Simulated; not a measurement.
System: C, space group P6_3/mmc (No. 194).

Starting cell:
```
CELL_PARAMETERS angstrom
2.50319 0.00000 0.00000
-1.25160 2.16783 0.00000
0.00000 0.00000 4.16888
ATOMIC_POSITIONS crystal
C 0.33333 0.66667 0.06273
C 0.66667 0.33333 0.56273
C 0.33333 0.66667 0.43727
C 0.66667 0.33333 0.93727
```

Method: one atom of a crystal moved over a plane, all else fixed, by plane-wave density functional theory with PAW datasets, free energies less that of the undisturbed cell. Level: r2SCAN, no spin polarisation.

| setting | value |
| --- | --- |
| wave cutoff | 500 eV |
| k mesh | 12×12×6 |
| occupations | Gaussian |
| smearing width | 0.05 eV |
| k shift | (0, 0, 0) (mesh steps) |
| start | relaxed |
| moved atom | 1 |
| direction 1 | (0, 1, 0) (Cartesian unit vector) |
| direction 2 | (0, 0, 1) (Cartesian unit vector) |

What does the calculation give for the map of the energy change over displacement d2 and displacement d1? The grid: displacement d2 −0.45, −0.225, 0, 0.225, 0.45 Å; displacement d1 −0.45, −0.225, 0, 0.225, 0.45 Å.

At the origin the energy is lower than all eight neighbouring grid points, so a minimum lies at or close to the given structure. The energy change is least, 0.0 eV/cell, at displacement d2 of 0 Å and displacement d1 of 0 Å, and largest, 12.5 eV/cell, at displacement d2 of −0.45 Å and displacement d1 of 0.45 Å.

Energy change (eV/cell); rows displacement d1 (Å), columns displacement d2 (Å):
|  | −0.45 | −0.225 | 0 | 0.225 | 0.45 |
| --- | --- | --- | --- | --- | --- |
| −0.45 | 6.6 | 4.0 | 2.3 | 2.7 | 6.4 |
| −0.225 | 4.6 | 2.1 | 0.8 | 1.9 | 7.1 |
| 0 | 3.5 | 1.0 | 0.0 | 1.5 | 7.5 |
| 0.225 | 5.2 | 2.6 | 1.1 | 2.1 | 7.2 |
| 0.45 | 12.5 | 8.8 | 5.3 | 4.1 | 6.9 |

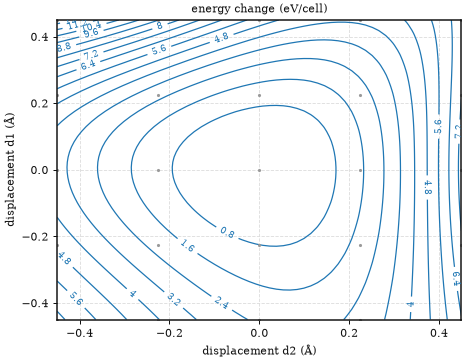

Caveats: atoms far too close at some points of the scan; gap closes along the scan on a mesh chosen for the insulator.

Timing: 25 of the runs behind this (r2SCAN single point; inputs of 4 atoms) took 3.7 to 11 s of wall time each (median 8.4 s), on 1 to 2 threads of Arm Neoverse V1. Launch command of the longest: `dft run input.yaml --threads 2 --pin off --max-ram 5120MiB --backend cpu --events-out ev --progress --plain --runs-dir out`. The hosts were shared with other jobs. The program was a development build.
